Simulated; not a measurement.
A series of calculations on Si

**1. Relaxation**

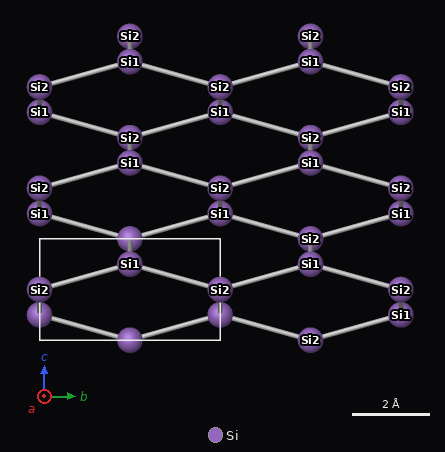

Starting structure of a crystal of Si (set up in I4_1/amd). Style: ball-and-stick. Shown: the conventional cell (2 times the calculation's cell), repeated 1 × 2 × 3 with one cell outlined, along the a axis. Lengths and directions refer to the drawn axes.

All numbers below come from an electronic-structure code, DFT r2SCAN, scalar-relativistic, plane waves, PAW.

Input
```yaml
crystal:
  lattice:
    - [-2.3713723045, 2.3713723045, 1.3292653899]
    - [2.3713723045, -2.3713723045, 1.3292653899]
    - [2.3713723045, 2.3713723045, -1.3292653899]
  atoms:
    - { symbol: Si, position: [0.25, 0.75, 0.5] }
    - { symbol: Si, position: [0.5, 0.5, 0.0] }
basis:
  ecutwfc: 500
kpoints:
  mp_grid: { grid: [18, 18, 18] }
hamiltonian:
  xc: r2scan
scf:
  occupations: { method: gaussian, width: 0.1 }
output:
  forces: true
  stress: true
  eigenvalues: true
relax:
  adjacent_minimum: "off"
  f_tol: 0.005
  max_steps: 80
  cell: { stress_tol: 0.05 }
```

Run as
```bash
dft run input.yaml --threads 2 --pin off --max-ram 5120MiB --backend cpu --events-out ev --progress --plain --runs-dir out
```

Question: Predict the outcome.

Answer: Over 4 accepted moves (5 points after the start) the energy falls by 3.6 meV per atom. All forces vanish by symmetry, so only the cell relaxes. Pressure: 2.56 GPa at the start and −0.01 GPa at the end. The SCF was repeated once at an unchanged geometry on a basis and grid sized afresh for the cell, which shifted the energy by less than 0.05 meV per atom at most. No atom moves by more than 0.005 Å relative to the cell. The drawn cell changes as follows: a = b 4.743 → 4.802 Å (+1.3 %), c 2.659 → 2.645 Å (−0.5 %); the volume changes by +2.0 %. Among the contacts that change: Si1–Si2 2.463 → 2.491 Å. The space group stays I4_1/amd (No. 141). The run took 31 s on 2 threads of Intel(R) Xeon(R) Platinum 8488C (Sapphire Rapids) (shared host), peak memory 0.62 GiB.

The end point in the same view:

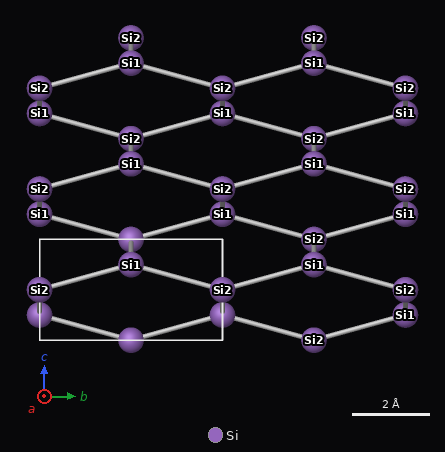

**2. Scan**

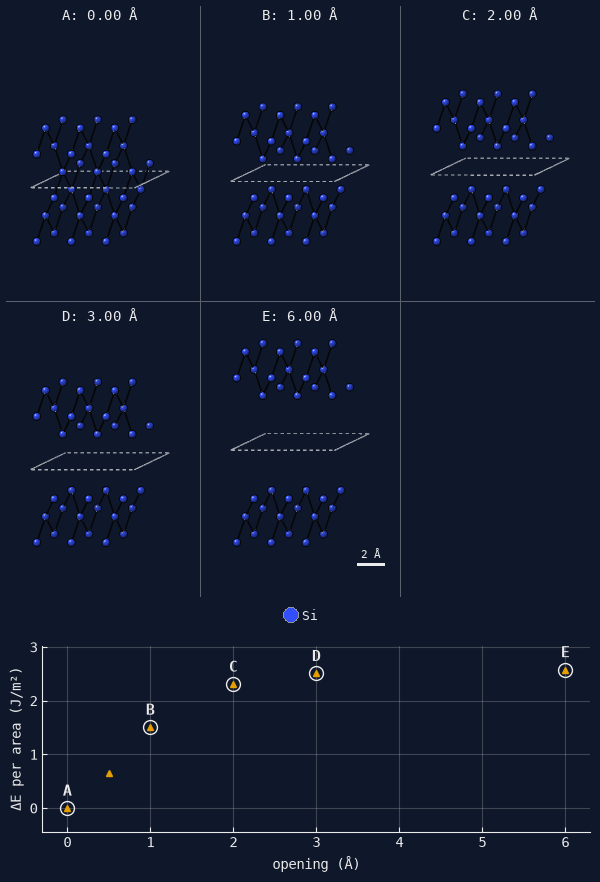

A scan of crystalline Si (I4_1/amd): the crystal is pulled apart rigidly along the normal of the (−1 1 0) plane of the conventional cell, at a cut between a plane of Si below and one of Si above, 1.70 Å apart. One cut stands in each cell, which starts 13.6 Å high; nothing is relaxed, and the dashed outline marks the cut. The lettered frames are marked on the plot. The picture is a ball-and-stick view of the layers on both sides of the cut, seen from the side, nearly along the cut plane.

All numbers below come from DFT r2SCAN, scalar-relativistic, plane waves, PAW. Set-up: plane-wave cutoff 500 eV; k-point mesh 24 × 17 × 5; occupations gaussian; smearing width 0.15 eV; no spin polarisation. Energies (free energies at the smearing named) are counted from the relaxed crystal.

Read off the main features of the energy profile.

Answer. At the widest opening, 6.00 Å, the energy has risen by 2.578 J/m², where the curve has levelled off: this is the ideal work of separation, the sum of the two unrelaxed surface energies of a slab 13.6 Å thick. The steepest rise lies between 0.50 Å and 1.00 Å, with a mean traction of about 17 GPa.

The computed points:

```csv
opening (Å),ΔE per area (J/m²)
0.00,0.000
0.50,0.660
1.00,1.507
2.00,2.307
3.00,2.507
6.00,2.578
```

**3. Scan**

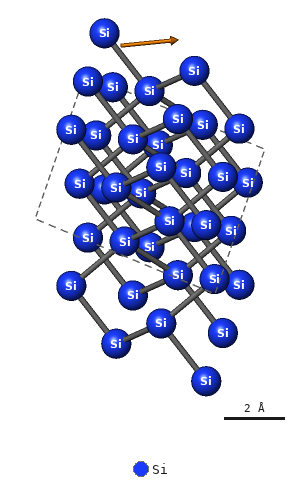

A scan of solid Si (I4_1/amd): the crystal above a cut along the (−1 1 0) plane of the conventional cell (between a plane of Si below and one of Si above, 1.70 Å apart) is slid rigidly by fractions of an in-plane lattice vector 3.64 Å long (a generalised stacking fault). One cut stands in each cell, which starts 13.6 Å high; nothing is relaxed, and the dashed outline marks the cut, the arrow on top the direction of slip. The picture shows the perfect crystal around the cut (dashed). A ball-and-stick model of the layers on both sides of the cut, seen obliquely from above.

Method: DFT r2SCAN, scalar-relativistic, plane waves, PAW. Settings: plane-wave cutoff 500 eV; k-point mesh 24 × 17 × 5; occupations gaussian; smearing width 0.15 eV; no spin polarisation. Energies (free energies at the smearing named) are counted from the relaxed crystal.

Input
```yaml
crystal:
  lattice:
    - [0.0, 0.0, -2.6447431786]
    - [-2.4012010071, -2.4012010071, -1.3223715893]
    - [-9.6048040284, 9.6048040284, 0.0]
  atoms:
    - { symbol: Si, position: [0.5, 0.5, 0.125] }
    - { symbol: Si, position: [0.0, 0.5, 0.875] }
    - { symbol: Si, position: [0.5, 0.5, 0.625] }
    - { symbol: Si, position: [0.0, 0.5, 0.375] }
    - { symbol: Si, position: [0.0, 0.0, 0.25] }
    - { symbol: Si, position: [0.5, 0.0, 0.0] }
    - { symbol: Si, position: [0.0, 0.0, 0.75] }
    - { symbol: Si, position: [0.5, 0.0, 0.5] }
basis:
  ecutwfc: 500
kpoints:
  mp_grid: { grid: [24, 17, 5] }
hamiltonian:
  xc: r2scan
scf:
  occupations: { method: gaussian, width: 0.15 }
output:
  forces: true
  stress: true
  eigenvalues: true
  write_density: true
  write_potential: true
  elf: true
  volumetric_format: npy
```

Command:
```bash
dft run input.yaml --threads 2 --pin off --max-ram 5120MiB --backend cpu --events-out ev --progress --plain --runs-dir out
```

Q: Predict the energy profile (the slip: 0.000, 0.083, 0.167, 0.333, 0.500, 0.667, 0.833, 1.000).

A:
| slip (fraction of the lattice vector) | γ (mJ/m²) |
| --- | --- |
| 0.000 | 0 |
| 0.083 | 183 |
| 0.167 | 651 |
| 0.333 | 1616 |
| 0.500 | 1890 |
| 0.667 | 1616 |
| 0.833 | 651 |
| 1.000 | 0 |

Points that are alike by symmetry were computed once.

The curve starts and ends at zero, since a full lattice vector restores the crystal. Its highest computed point is 1890 mJ/m² at slip 0.50. The points are too sparse to place its extrema closely. Relaxation across the fault would lower the values.

The computed profile (hollow markers are points alike by symmetry):

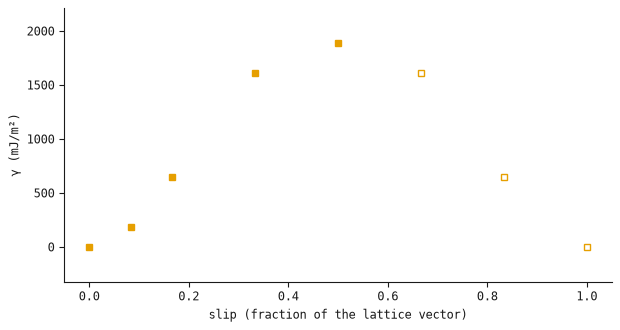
